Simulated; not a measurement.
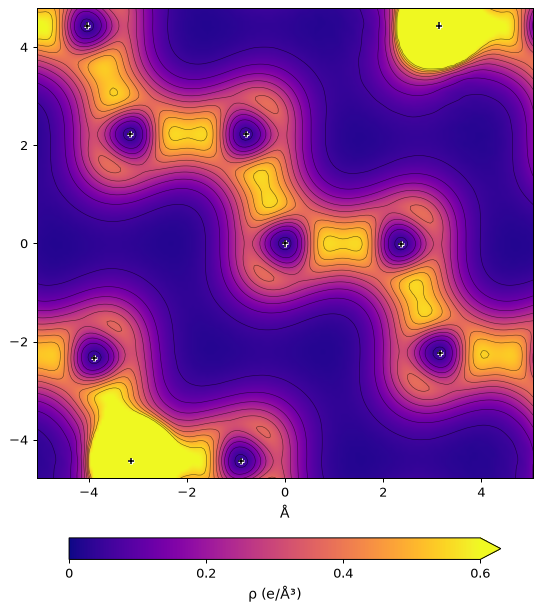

The valence electron density on a plane through atoms (crosses mark nuclei in the plane).

These are results of DFT PBEsol, scalar-relativistic, plane waves, PAW, not measurements.

Candidates:
A. FeSi₃₁ (cell charge +1, with a compensating background) (cell with a defect), a = 9.41 Å, b = 9.41 Å, c = 9.41 Å, α = 109.47°, β = 109.47°, γ = 109.47°. The program warned that a starting moment wasn't kept; spin-polarised, but the moments vanished.
B. Nb₂O₅, a = 12.87 Å, b = 3.82 Å, c = 3.96 Å, α = 90.00°, β = 90.66°, γ = 90.00°. Space group C2/m; a structure from a database of computed crystals, not necessarily the ambient phase.
C. Al₂InN₃, a = 9.76 Å, b = 5.61 Å, c = 5.21 Å, α = 90.00°, β = 90.00°, γ = 90.00°. Space group Cmc2₁; a structure from a database of computed crystals, not necessarily the ambient phase.

**Which candidate gave the map?**

Candidate A: FeSi₃₁ on the (010) plane of the calculation cell, which holds Fe and Si. Fe–Si (2.24 Å): ρ at the midpoint is about 0.63 e/Å³. Si–Si (2.36 Å): the density is about 0.55 e/Å³ at the midpoint.

Wall-clock times: PBEsol single point (12 atoms), 14 s on 2 threads of Arm Neoverse V2; PBEsol relaxation (32 atoms), 62 s on 4 threads of Arm Neoverse V2; PBEsol cell relaxation (7 atoms), 2.4 min on 2 threads of Intel Xeon at 2.7 GHz. Each time covers all that its run computed. The hosts were shared, and the program was a development build.
